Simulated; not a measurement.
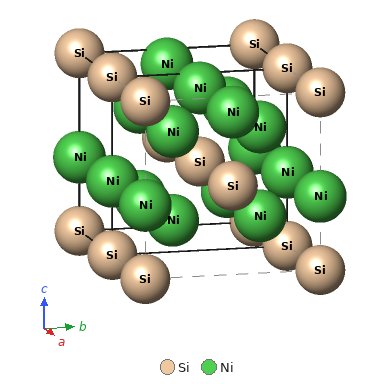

View slightly off an axis, drawn as a spheres-only model. A 2×1×1 array of cells is drawn; the conventional unit cell has the solid edges. Cell: a = 3.506 Å, b = 4.959 Å, c = 4.959 Å, α = 90.00°, β = 90.00°, γ = 90.00°.

Chemical formula SiNi3. The lattice is base-centred orthorhombic and the space group Amm2 (No. 38). In the cell are 2 Si, 6 Ni, which makes 2 formula units. Si bonds to twelve Ni at about 2.1 to 2.9 Å. Some metal-metal contacts may not be counted.

Starting structure: a structure as deposited in the Crystallography Open Database. The cell was then strained or its atoms displaced on purpose. A calculation with the program used it as input.

At this level of theory the run's own cell isn't at rest (compressed, at 12 GPa and forces up to 4.6 eV/Å), so its distances can differ from those at equilibrium, the more so the softer the solid.

Timing: the PBE single point behind this (4 atoms in its input) took 34 s on 2 threads of Intel Xeon Platinum 8375C (Ice Lake), with a peak memory of 0.77 GiB. The host was shared, so the time is rough. The program was a development build.
